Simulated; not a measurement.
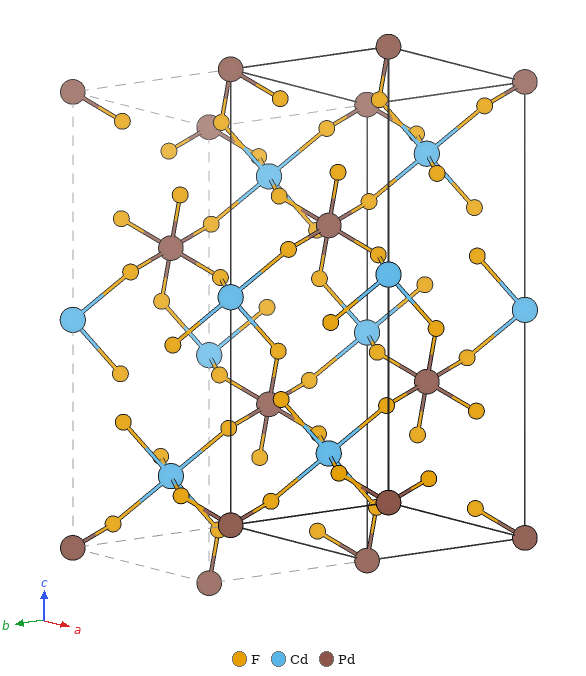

Structure drawing (ball-and-stick), viewed from a general direction. The picture spans 1×2×1 cells, one conventional unit cell being drawn with solid lines.

Caption:

- Formula: CdPdF$_{6}$.
- The lattice is rhombohedral (trigonal R) and the space group R-3 (No. 148).
- Content of the cell: 3 Cd, 3 Pd, 18 F (Z = 3).
- About every F there is one Cd and one Pd in a bent arrangement. Cd is coordinated by six F in an octahedral arrangement. The neighbours of Pd are six F in an octahedral arrangement.
- The bonds build a three-dimensional framework.

Provenance: a structure as deposited in the Crystallography Open Database, scaled to 101.4 % of the listed volume. The atoms were relaxed in a fixed cell with DFT, PAW plane waves, PBE.

The run behind this (8 atoms in its input) needed 32 s on 2 threads of Intel Xeon Platinum 8488C (Sapphire Rapids), with a peak memory of 0.59 GiB. The host was shared, and the program was a development build.
